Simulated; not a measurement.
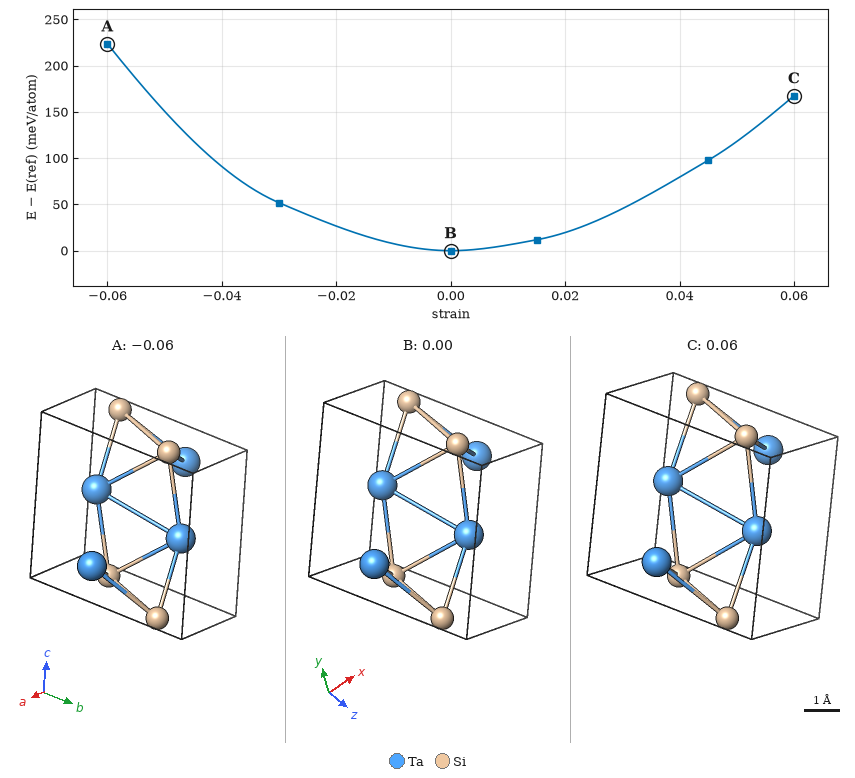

Solid Ta2Si (I4/mcm): the cell is strained equally along x and y, with the atoms kept at their fractional coordinates. x, y and z are the Cartesian axes of the input. The lettered frames are marked on the plot. Style: ball-and-stick. Shown: the cell of the calculation, slightly off an axis.

Computed with an electronic-structure code, DFT r2SCAN, scalar-relativistic, plane waves, PAW. Set-up: plane-wave cutoff 500 eV; k-point mesh 12 × 12 × 12; occupations gaussian; smearing width 0.15 eV; no spin polarisation. Energies (free energies at the smearing named) are counted from the relaxed crystal.

Read off the main features of the energy profile.

Of the computed points the lowest is at the strain 0.00, 0.0 meV/atom. At the ends of the scan the energy is 223.6 meV/atom (−0.06) and 167.5 meV/atom (0.06). The distortion keeps the space group I4/mcm. At the strain −0.06 the cell of the drawing goes a 5.040 → 4.815 Å, b 5.040 → 4.815 Å, c 5.040 → 4.815 Å, α 104.5° → 106.0°, β 104.5° → 106.0°, γ 119.9° → 116.8°.

Cost: 6 of the runs behind this (r2SCAN single point; inputs of 6 atoms) took 66 s to 1.8 min of wall time each (median 84 s), on one thread of Arm Neoverse V1. The hosts were shared with other jobs. The program was a development build.
